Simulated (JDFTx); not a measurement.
**Energy of TiRh along an even scaling of the cell**

System: TiRh (2 atoms in the cell).
Method: Kohn-Sham DFT of a periodic cell, PBE, PseudoDojo-SR-PBE-0.5-standard, no spin polarisation (JDFTx 1.7.0 (patched build)).

The 7 runs differ only in the geometry, by an even scaling of the cell at fixed fractional positions. The structure derives from a Materials Project entry.

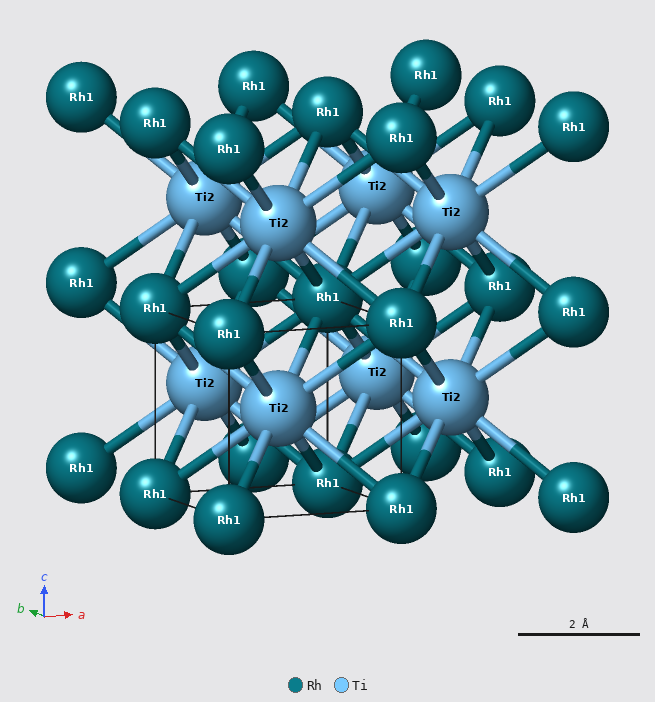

Figure 1. The structure of run 4 (ball-and-stick view of the cell of the calculation, repeated 2 × 2 × 2, seen slightly off an axis; atoms are numbered from 1 in the order of the input).

**Input of run 4**
```
lattice \
    5.8868786029     0.0000000000     0.0000000000 \
    0.0000000000     5.8868786029     0.0000000000 \
    0.0000000000     0.0000000000     5.8868786029
coords-type Lattice
ion Rh     0.0000000000     0.0000000000     0.0000000000 1
ion Ti     0.5000000000     0.5000000000     0.5000000000 1

ion-species pseudo/Rh.upf
ion-species pseudo/Ti.upf
elec-cutoff 44 352
elec-ex-corr gga-PBE
kpoint-folding 9 9 9
elec-smearing Fermi 0.0018374661
elec-n-bands 21
electronic-SCF nIterations 100 energyDiffThreshold 1e-09
electronic-minimize nIterations 30 energyDiffThreshold 1e-7
forces-output-coords Cartesian

dump-name run.$VAR
dump End Ecomponents EigStats BandEigs Kpoints Forces Stress
```

Command:
```bash
jdftx -c 1 -i TiRh.in -o TiRh.out
```

Lattice vectors (Å) and fractional positions of run 4:
```
   3.115202    0.000000    0.000000
   0.000000    3.115202    0.000000
   0.000000    0.000000    3.115202
Rh  0.000000  0.000000  0.000000
Ti  0.500000  0.500000  0.500000
```

Run 6 differs from it as follows:
```diff
-    5.8868786029     0.0000000000     0.0000000000 \
-    0.0000000000     5.8868786029     0.0000000000 \
-    0.0000000000     0.0000000000     5.8868786029
+    5.9643464157     0.0000000000     0.0000000000 \
+    0.0000000000     5.9643464157     0.0000000000 \
+    0.0000000000     0.0000000000     5.9643464157
```

**Results, with one run withheld**

```csv
run,volume per atom (Å³),"free energy per atom, from the lowest run given (meV)",pressure (GPa)
1,14.209,31.33,12.37
2,14.511,12.51,7.52
3,14.813,2.36,3.17
4,15.116,0.00,−0.73
5,15.418,4.60,−4.23
6,15.720,?,?
7,16.023,31.90,−10.16
```

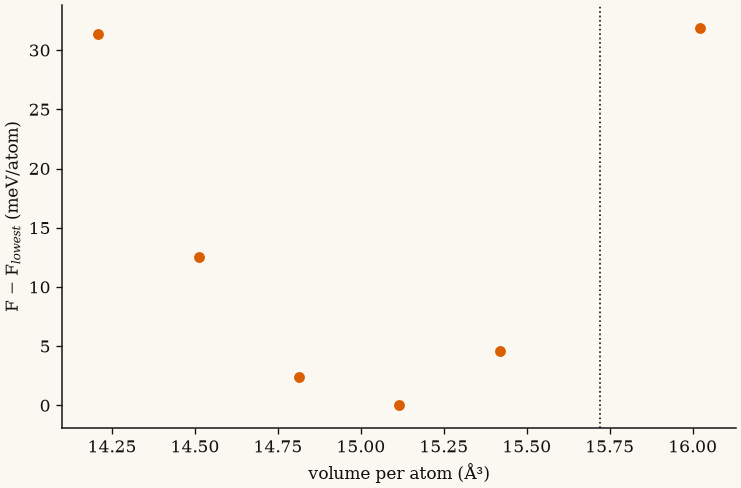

Figure 2. Free energy per atom of the runs given; the dotted line marks run 6.

Fit the runs given and predict run 6.

A cubic polynomial in V^(−2/3) (the Birch–Murnaghan form), fitted to the 6 runs given, misses them by at most 0.01 meV per atom. With x = V^(−2/3) − 0.16445 Å⁻², it reads F = 0.058687 + 718.75 x + 7.3905e+05 x² + 1.1548e+06 x³ (meV per atom). At run 6 it gives 15.43 meV per atom, and the run itself gives 15.46. The slope of the fit gives a pressure −dF/dV of −7.28 GPa there, and the run prints −7.35 GPa. The two needn't agree exactly: the fit is approximate, and the printed stress is taken on a finite basis. The fit has its minimum at 15.062 Å³ per atom, where V d²F/dV² gives 187 GPa: the bulk modulus at this level, since symmetry fixes the shape and the positions.

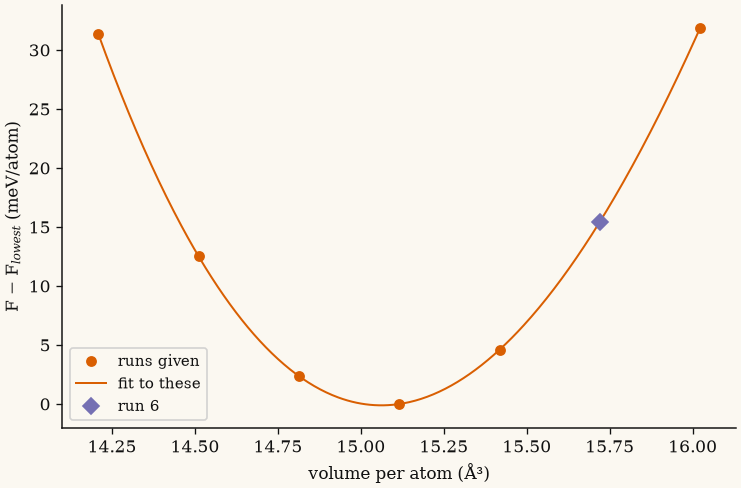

Figure 3. The fit and the withheld run.

**Some lines of the output (run 6)**
```
[...]
unit cell volume = 212.172
     Etot =     -169.2936327461880524
        F =     -169.2947281911523021
	HOMO-LUMO gap: +0.000069
	Optical gap  : +0.008362 at state 11 ( [ +0.000000 +0.222222 +0.444444 ] spin 0 )
```

Timing: 7 timed runs behind this (PBE equation of state; inputs of 2 atoms) needed 71 s to 1.7 min of wall time each (median 81 s), on one thread of Arm Neoverse V2. The hosts were shared with other jobs, which can slow a run.
